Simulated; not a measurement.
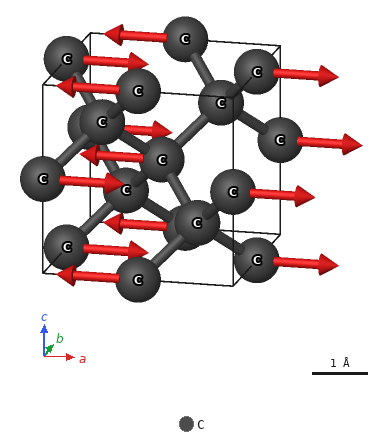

One vibrational mode of crystalline C at the zone centre of a doubled cell. Displacements are drawn as red arrows; their common scale and sign are arbitrary. The picture is a ball-and-stick view of the conventional cell (2 times the calculation's cell), seen slightly off an axis. Lengths and directions refer to the drawn axes.

These are results of DFT PBE, scalar-relativistic, plane waves, PAW, not measurements.

Input file:
```yaml
crystal:
  lattice:
    - [0.0, -1.7857375322, -1.7857375322]
    - [0.0, 1.7857375322, -1.7857375322]
    - [3.5714750644, 0.0, 0.0]
  atoms:
    - { symbol: C, position: [0.5, 0.5, 0.0] }
    - { symbol: C, position: [0.0, 0.0, 0.5] }
    - { symbol: C, position: [0.0, 0.5, 0.25] }
    - { symbol: C, position: [0.5, 0.0, 0.75] }
basis:
  ecutwfc: 420
kpoints:
  mp_grid: { grid: [10, 10, 6] }
hamiltonian:
  xc: pbe
scf:
  occupations: { method: gaussian, width: 0.05 }
output:
  eigenvalues: true
phonons:
  method: fd
  supercell: [1, 1, 1]
  amplitude: 0.02
  eigenvectors: true
  dielectric: false
```

Run as
```bash
dft run input.yaml --threads 2 --pin off --max-ram 5120MiB --backend cpu --events-out ev --progress --plain --runs-dir out
```

Frequencies are those without the non-analytic (LO–TO) term.

> What mode is this, and where does it lie in the spectrum?

This is a doubly degenerate mode (one member of the set is drawn) at 1192 cm⁻¹, level 3 of 4, counted from below (the three translations aside). All motion is along a; atoms of one kind move against one another, with no net shift of their sublattice. It changes sign from one half of the doubled cell to the other: it belongs to the zone boundary, q = (0, 1/2, 1/2) in the reciprocal vectors of the undoubled cell.

The PBE phonon run behind this took 2.8 s on 2 threads of Intel Xeon 6975P-C (Granite Rapids), with a peak memory of 0.46 GiB. The host was shared, so the time is rough. The program was a development build.
